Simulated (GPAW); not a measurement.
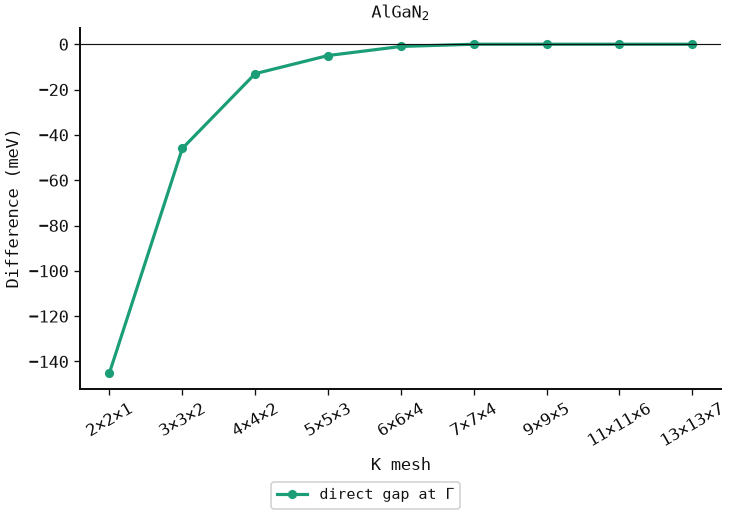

Gaps of AlGaN2, space group P3m1 (No. 156), 4 atoms in the cell (a = 3.145 Å, c = 5.097 Å (hexagonal axes)) as the k mesh is raised, all else fixed. The plot shows differences from the last run. The cell is at 5 GPa in PBEsol. Method: PBEsol, PAW data sets generated in the run's folder for this functional, no spin polarisation, no spin-orbit coupling, 800 eV cutoff, Fermi-Dirac smearing of 0.05 eV (GPAW 26.7.0).

**How well are these gaps converged with the k mesh?**

The direct gap at Γ starts −145 meV from the last run and stays within 10 meV of it from 5×5×3 on.

| k mesh | direct gap at Γ (eV) |
| --- | --- |
| 2×2×1 | 2.775 |
| 3×3×2 | 2.874 |
| 4×4×2 | 2.907 |
| 5×5×3 | 2.915 |
| 6×6×4 | 2.919 |
| 7×7×4 | 2.920 |
| 9×9×5 | 2.920 |
| 11×11×6 | 2.920 |
| 13×13×7 | 2.920 |

LDA, GGA and most meta-GGA functionals understate gaps. The cell comes from a database of computed structures, and whether it is the stable form of this composition wasn't checked. The potentials hold the d shell of Ga in the core, which widens gaps.

Cost: 9 timed runs behind this needed 3.1 to 36 s of wall time each (median 9.2 s), on one thread of AMD EPYC 9R45 (Zen 5). The hosts were shared with other jobs, which can slow a run.
